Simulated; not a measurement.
A series of calculations on Al8N7

## 1. Relaxation

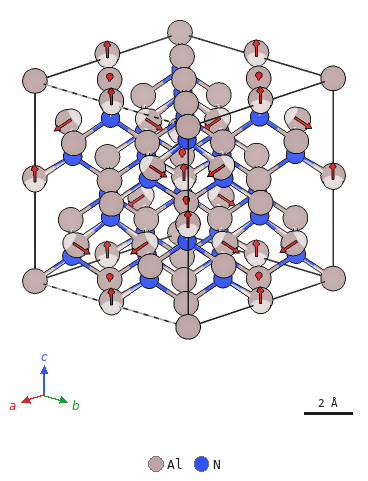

A relaxation of a defect cell of composition Al$_{8}$N$_{7}$ (coarse preliminary run). The starting structure is drawn faded, the final one solid; red arrows show the displacements, magnified 5 times.

The picture is a ball-and-stick view of the conventional cell (4 times the calculation's cell) (origin shifted), seen from a free direction. Lengths and directions refer to the drawn axes.

Case: N vacancy (site c), charge +0, atoms relaxed at the host's cell.

Theory: DFT PBE, scalar-relativistic, plane waves, PAW. Settings: plane-wave cutoff 420 eV; k-point mesh 1 × 1 × 1; occupations gaussian; smearing width 0.01 eV; collinear spin; atoms relaxed in a fixed cell; force threshold 0.025 eV/Å; at most 45 steps.

What did the optimiser do to the structure, and how much energy did it gain?

The energy falls by 1.080 eV per cell of the calculation in 6 accepted moves (7 points after the start). The largest force component goes from 0.72 to 0.006 eV/Å. The line search rejected the trial step at point 2 of the run, counted from 0. The largest moves, 0.18 Å, are those of Al atoms. By element the largest moves are Al 0.18 Å, N 0.03 Å. The lattice vectors keep their values. Among the contacts that change: Al–N 1.907 → 1.871 Å, Al–N 1.907 → 1.934 Å. Bond angles that change, for instance: Al–N–Al 109.5° → 97.8°, N–Al–N 109.5° → 114.6°, Al–N–Al 109.5° → 112.4°.

Limits of the set-up: the periodic images lie only 6.2 Å apart, so the values are limited by the cell's size.

## 2. Relaxation

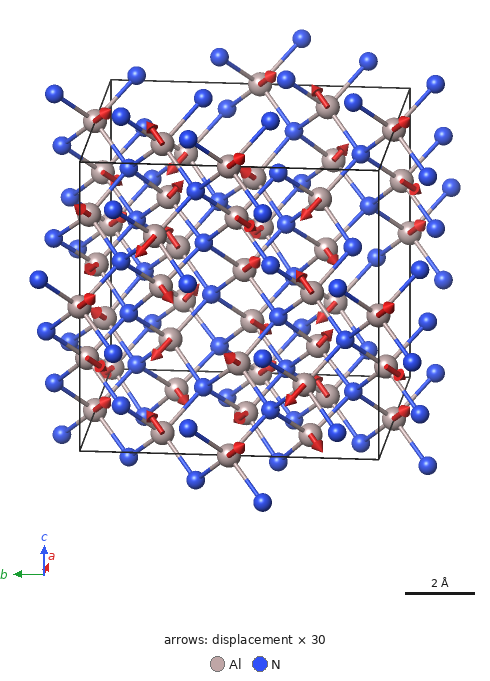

A relaxation of a defect cell of composition Al8N7 (cell charge +2) (coarse preliminary run). The starting structure is drawn; red arrows show the displacements, magnified 30 times.

Style: ball-and-stick. Shown: the conventional cell (4 times the calculation's cell), from a free direction. Lengths and directions refer to the drawn axes.

Case: N vacancy (site c), charge +2, atoms relaxed at the host's cell.

All numbers below come from DFT PBE, scalar-relativistic, plane waves, PAW. (plane-wave cutoff 420 eV; k-point mesh 1 × 1 × 1; occupations gaussian; smearing width 0.01 eV; collinear spin; atoms relaxed in a fixed cell; force threshold 0.025 eV/Å; at most 45 steps)

### Which element moves most?

Aluminium: up to 0.031 Å, against 0.003 Å for nitrogen.

### What did the optimiser do to the structure, and how much energy did it gain?

After 3 accepted moves (4 points after the start) the energy has fallen by 73.0 meV per cell of the calculation. Largest force component: 0.43 eV/Å at the start, 0.0014 eV/Å at the end. 1 step only repeated the SCF at the same geometry. The largest moves, 0.031 Å, are those of Al atoms. Largest moves by element: Al 0.031 Å, N 0.003 Å. The lattice vectors keep their values. Among the contacts that change: Al–N 1.889 → 1.920 Å, Al–N 1.908 → 1.899 Å, Al–N 1.888 → 1.893 Å. The run took 1.9 s on 4 threads of Intel(R) Xeon(R) 6975P-C (Granite Rapids), on a shared host, peak memory 0.43 GiB.

Limits of the set-up: the k-point mesh may be coarse for a cell with partly filled bands; the periodic images lie only 6.2 Å apart, so the values are limited by the cell's size; the cell is charged, on a uniform background, and energies carry no finite-size correction.

## 3. Defect

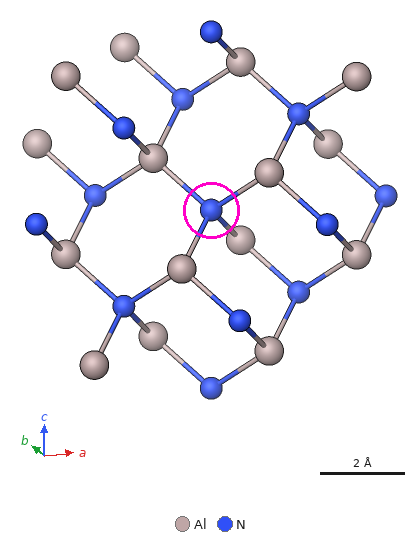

Perfect AlN. A ball-and-stick model of the atoms within 5.0 Å of one point, in a slice 4.2 Å thick across the line of sight, seen slightly off an axis.

These are results of DFT PBE, scalar-relativistic, plane waves, PAW, not measurements. (plane-wave cutoff 420 eV; k-point mesh 1 × 1 × 1; occupations gaussian; smearing width 0.01 eV; collinear spin) The cell is small and the k-mesh coarse, so the numbers are rough. A uniform background neutralises the charged cell. The axes drawn are those of the host's conventional cell.

A nitrogen atom is taken out (a vacancy) at the ringed place, in charge state +2. The supercell has 16 sites, and the atoms are relaxed at the host's cell.

### Predict the relaxed surroundings of the defect.

Around the empty N site the host had 4 Al at 1.91 Å; after relaxation the nearest atoms are 4 Al at 1.96 Å. Of the host's atoms, an aluminium atom moves furthest from its site, by 0.05 Å.

The relaxed defect, seen from the same direction:

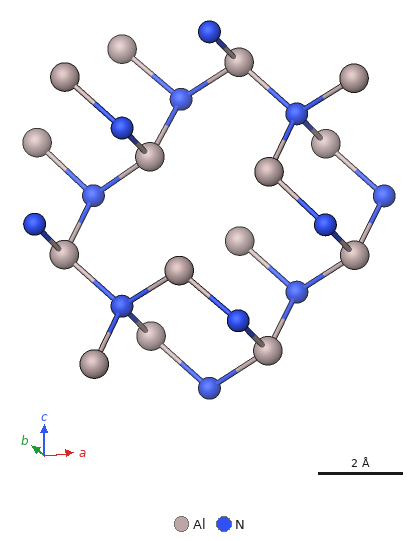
